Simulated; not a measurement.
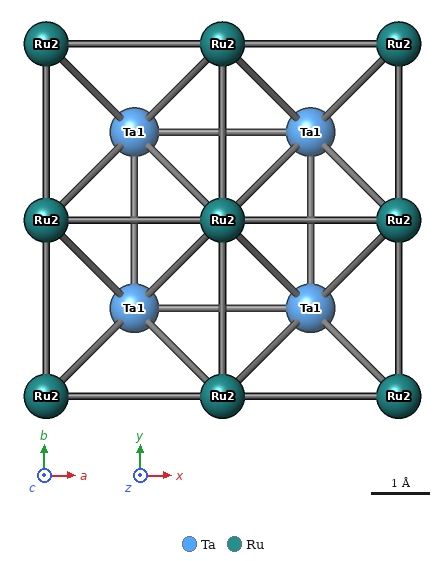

A scan of crystalline TaRu (P4/mmm): the cell is strained along x and oppositely along y, with the atoms kept at their fractional coordinates. x, y and z are the Cartesian axes of the input. The picture shows the reference cell. The picture is a ball-and-stick view of the cell of the calculation, repeated 2 × 2 × 1 with one cell outlined, seen along the c axis.

Theory: DFT r2SCAN, scalar-relativistic, plane waves, PAW. Settings: plane-wave cutoff 500 eV; k-point mesh 16 × 16 × 14; occupations gaussian; smearing width 0.15 eV; no spin polarisation. Energies (free energies at the smearing named) are counted from the cell as listed in its source, which wasn't relaxed.

```xyz
2
Lattice="3.0530 0.0000 0.0000 0.0000 3.0530 0.0000 0.0000 0.0000 3.3890" Properties=species:S:1:pos:R:3 pbc="T T T"
Ta    1.5265    1.5265    1.6945
Ru    0.0000    0.0000    0.0000
```

Give the energy at each point (the strain: −0.1500, −0.1125, −0.0750, −0.0375, 0.0000, 0.0187, 0.0375, 0.0562, 0.0750, 0.0937, 0.1125, 0.1312, 0.1500).

```
 strain  ΔE (meV/atom)
−0.1500            455
−0.1125            255
−0.0750            113
−0.0375             29
 0.0000              0
 0.0187              7
 0.0375             29
 0.0562             64
 0.0750            113
 0.0937            176
 0.1125            255
 0.1312            348
 0.1500            455
```

Points that are alike by symmetry were computed once.

Of the computed points the lowest is at the strain 0.00, 0 meV/atom. At the ends of the scan the energy is 455 meV/atom (−0.15) and 455 meV/atom (0.15). The unrelaxed reference is under a pressure of −1.3 GPa. The distortion takes the space group from P4/mmm to Pmmm. At the strain −0.15 the cell of the drawing goes a 3.053 → 2.595 Å, b 3.053 → 3.511 Å.

The computed profile (hollow markers are points alike by symmetry):

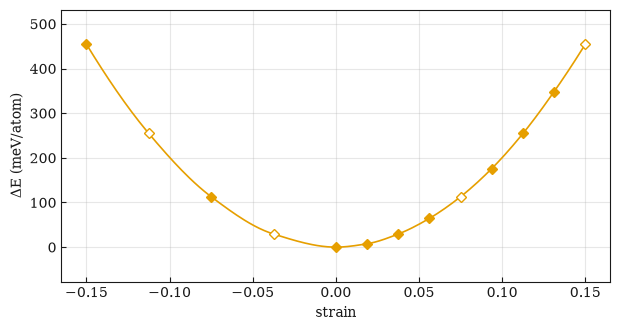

Timing: 8 of the runs behind this (r2SCAN single point; inputs of 2 atoms) took 27 to 38 s of wall time each (median 31 s), on one thread of Intel Xeon Platinum 8488C (Sapphire Rapids). Launch command: `dft run input.yaml --threads 1 --pin off --max-ram 2560MiB --backend cpu --events-out ev --progress --plain --runs-dir out`. The hosts were shared, and the program was a development build.
